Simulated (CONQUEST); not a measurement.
## A series of single points on HgS

System: HgS (4 atoms in the cell).
Method: Kohn-Sham DFT of a periodic cell, PBEsol, PseudoDojo NC PBEsol, no spin polarisation (CONQUEST 1.3).

The 7 runs differ only in the geometry, by an even scaling of the cell at fixed fractional positions. The structure derives from an entry of the Crystallography Open Database.

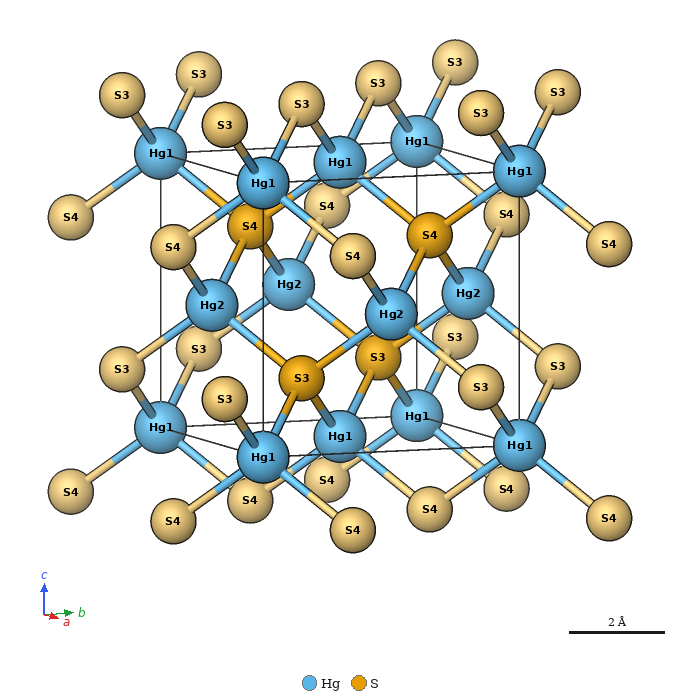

Figure 1. The structure of run 4 (ball-and-stick view of the cell 2 times as large as that of the calculation, set on its symmetry axes, seen slightly off an axis; neighbours outside the cell are drawn fainter; atoms are numbered from 1 in the order of the input). An atom can appear more than once, as a periodic image.

### Input of run 4
```
IO.Title HgS
IO.Coordinates coords.dat
IO.FractionalAtomicCoords T
IO.Iprint 2
IO.Iprint_init 1
General.NumberOfSpecies 2
General.PseudopotentialType hamann
AtomMove.TypeOfRun static
AtomMove.FullStress T
Grid.PointsAlongX 40
Grid.PointsAlongY 40
Grid.PointsAlongZ 60
DM.SolutionMethod diagon
Diag.MPMesh T
Diag.GammaCentred T
Diag.MPMeshX 7
Diag.MPMeshY 7
Diag.MPMeshZ 5
Diag.kT 0.00183747
minE.SCTolerance 1e-6
SC.MaxIters 100
IO.AtomChargeOutput T
%block ChemicalSpeciesLabel
1 200.590 Hg
2 32.070 S
%endblock
```

Command:
```bash
OMP_NUM_THREADS=1 Conquest
```

Lattice vectors (Å) and fractional positions of run 4:
```
   4.137777    0.000000    0.000000
   0.000000    4.137777    0.000000
   0.000000    0.000000    5.851700
Hg  0.000000  0.000000  0.000000
Hg  0.500000  0.500000  0.500000
S   0.000000  0.500000  0.250000
S   0.500000  0.000000  0.750000
```

Run 5 has the same physical settings and fractional positions; its lattice vectors (Å) are:
```
   4.165180    0.000000    0.000000
   0.000000    4.165180    0.000000
   0.000000    0.000000    5.890454
```

### Results, with one run withheld

| run | volume per atom (Å³) | free energy per atom, from the lowest run given (meV) | pressure (GPa) |
| --- | --- | --- | --- |
| 1 | 23.544 | 39.07 | 6.54 |
| 2 | 24.045 | 21.71 | 4.67 |
| 3 | 24.546 | 9.64 | 3.08 |
| 4 | 25.047 | 2.33 | 1.63 |
| 5 | 25.548 | ? | ? |
| 6 | 26.049 | 0.00 | −0.81 |
| 7 | 26.550 | 4.13 | −1.83 |

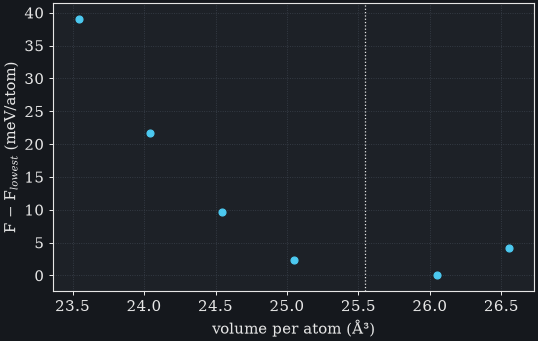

Figure 2. Free energy per atom of the runs given; the dotted line marks run 5.

Fit the runs given and predict run 5.

A cubic polynomial in V^(−2/3) (the Birch–Murnaghan form), fitted to the 6 runs given, misses them by at most 0.01 meV per atom. With x = V^(−2/3) − 0.11719 Å⁻², it reads F = 3.6824 + 3912.8 x + 8.4162e+05 x² + 2.4284e+06 x³ (meV per atom). At run 5 it gives −0.74 meV per atom, and the run itself gives −0.73. The slope of the fit gives a pressure −dF/dV of 0.35 GPa there, and the run prints 0.35 GPa. The fit has its minimum at 25.695 Å³ per atom, where V d²F/dV² gives 60.3 GPa: the bulk modulus at this level, since symmetry fixes the shape and the positions.

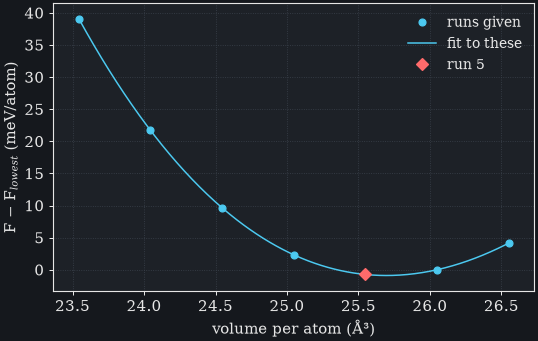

Figure 3. The fit and the withheld run.

### Some lines of the output (run 5)
```
[...]
          DFT Total Energy                 :      -355.073859659601965 Ha
          Free Energy (E-TS)               :      -355.125077793762443 Ha
          DFT Total Energy                 :      -355.117416745797982 Ha
          Free Energy (E-TS)               :      -355.122020391986212 Ha
          DFT Total Energy                 :      -355.121792050039517 Ha
          Free Energy (E-TS)               :      -355.121852386344813 Ha
          DFT Total Energy                 :      -355.121806565578936 Ha
          Free Energy (E-TS)               :      -355.121851892798588 Ha
          DFT Total Energy                 :      -355.121806824481894 Ha
          Free Energy (E-TS)               :      -355.121851754316367 Ha
          DFT Total Energy                 :      -355.121806836458518 Ha
      | Free Energy as E-TS      =      -355.121851754316367 Ha
      |* DFT total energy        =      -355.121806836458518 Ha
    force: Average pressure:      0.35420188 GPa
```

Notes: Spin–orbit coupling is left out, which matters for Hg. With a small basis of atomic orbitals these values can differ much from converged plane-wave results.

Timing: 7 timed runs behind this (PBEsol equation of state) needed 18 to 24 s of wall time each (median 23 s), on one thread of Intel Xeon 6975P-C (Granite Rapids). The hosts were shared with other jobs, which can slow a run.
